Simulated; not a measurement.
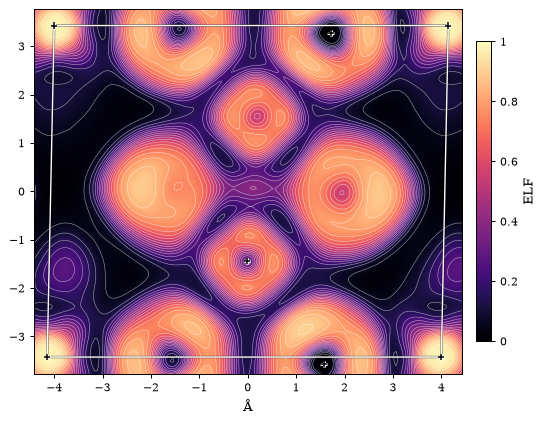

The ELF on a plane through atoms (crosses mark nuclei in the plane).

Method: DFT, PAW plane waves, r2SCAN+U.

Candidates:
A. BaTiO3, a = 5.74 Å, b = 5.74 Å, c = 4.06 Å, α = 90.00°, β = 90.00°, γ = 90.00°. Space group Pm-3m; computed pressure about −7 GPa in this cell; Hubbard U of 2.89 eV on Ti d only; the program warned that no starting moments were given; spin-polarised, but the moments vanished.
B. CoMo2S4, a = 3.35 Å, b = 5.94 Å, c = 6.64 Å, α = 113.60°, β = 104.29°, γ = 90.64°. Space group P1; a generated structure, not necessarily the stable one; not the lowest SCF solution found, which lies 15 meV/atom lower; Hubbard U of 6.24 eV on Co d only; site moments Co: +2.6 μB in one cell of 7 atoms, with smaller moments on Mo (up to −0.18 μB) (parallel moments, as they must be, since the calculation's own cell holds one magnetic site); spin-polarised.

### Which system is this?

Candidate B: CoMo2S4 on the (111) plane of the conventional cell, which holds Co, S and Mo. Co–S (2.44 Å): the ELF peaks at about 0.85 in the valence shell of S, 0.8 Å from its nucleus, and is about 0.45 at the midpoint.

Time and hardware: of two timed runs behind this (inputs of 7 to 10 atoms), the shorter took 47 s of wall time and the longer 1.8 min, on 1 to 2 threads (processor not recorded). The program was a development build.
